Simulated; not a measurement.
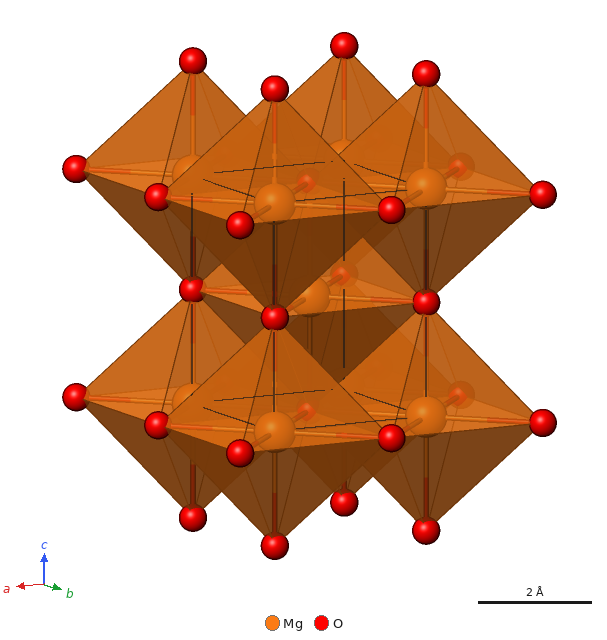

The figure gives a polyhedral picture of the atoms, viewed from a general direction. The parallelepiped is the conventional unit cell. A few atoms beyond the faces are included.

MgO, space group I4/mmm (No. 139), a = 3.06 Å, b = 3.06 Å, c = 4.13 Å, α = 90.00°, β = 90.00°, γ = 90.00°.

Theory: DFT r2SCAN, scalar-relativistic, plane waves, PAW. Numerical settings: 500 eV cutoff, k-points about 0.26 Å⁻¹ apart, Gaussian smearing of 0.02 eV, no spin polarisation.

**Predict the gap.**

An insulator at this level, with a gap of 5.22 eV.

**Give the pressure and its sign.**

The computed pressure is -5.8 GPa (stretched: it would shrink). The stress isn't hydrostatic: its largest component is 8.6 GPa in size.

The initial geometry was a structure listed in the Materials Project. Later steps of the study changed the cell or its atoms. A calculation with the program used it as input.

At this level of theory the cell isn't at rest (stretched, at -6 GPa), so its distances can differ from those at equilibrium, the more so the softer the solid.

The run behind this (4 atoms in its input, 2 SCF iterations) needed 9.6 s of wall time on one thread of Arm Neoverse V1, with a peak memory of 0.39 GiB. Command: `dft run input.yaml --threads 1 --pin off --max-ram 2560MiB --backend cpu --events-out ev --progress --plain --runs-dir out`. The host was shared, so the time is rough. The program was a development build.
